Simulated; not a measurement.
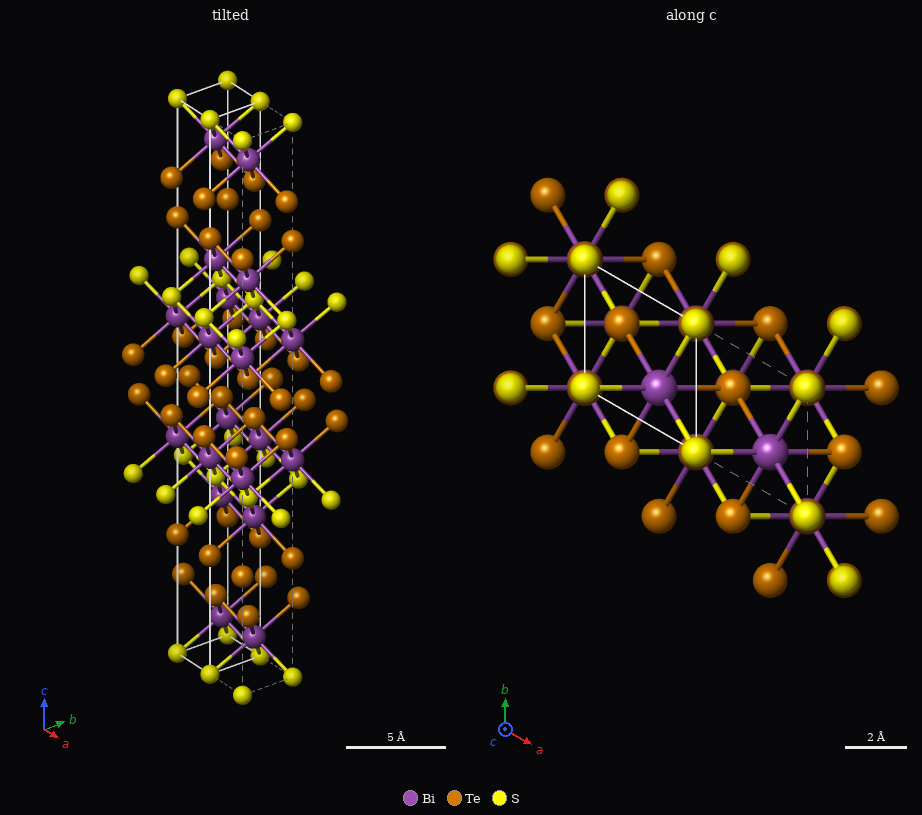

Ball-and-stick drawing of the structure, looking slightly off an axis and along the c axis. Shown are 2×1×1 repeats of the conventional unit cell, one of them outlined in solid lines. Some atoms of the next cells are drawn as well.

Give a description of the structure.

The solid is Bi2Te2S. The symmetry is that of R-3m (No. 166), on a rhombohedral (trigonal R) lattice. The cell comprises 3 formula units: 6 Bi, 6 Te, 3 S. The neighbours of Bi are three Te and three S in an octahedral arrangement (about 3.0 Å to Te, 3.0 Å to S). The Te atoms are each bonded to three Bi in a trigonal pyramidal arrangement at about 3.0 Å. Around each S lie six Bi in an octahedral arrangement at about 3.0 Å. The contacts within bonding distance build Bi2Te2S layers parallel to (001).

The structure comes from a structure based on an entry of the Crystallography Open Database. A relaxation with DFT PBE+D3(BJ), scalar-relativistic, plane waves, PAW gave the geometry drawn.

The PBE+D3(BJ) cell relaxation behind this (5 atoms in its input) needed 4.5 min (wall time) on one thread (processor not recorded). Command: `dft run input.yaml --threads 1 --pin off --max-ram 3072MiB --backend cpu --events-out ev --progress --plain --runs-dir out`. The program was a development build.
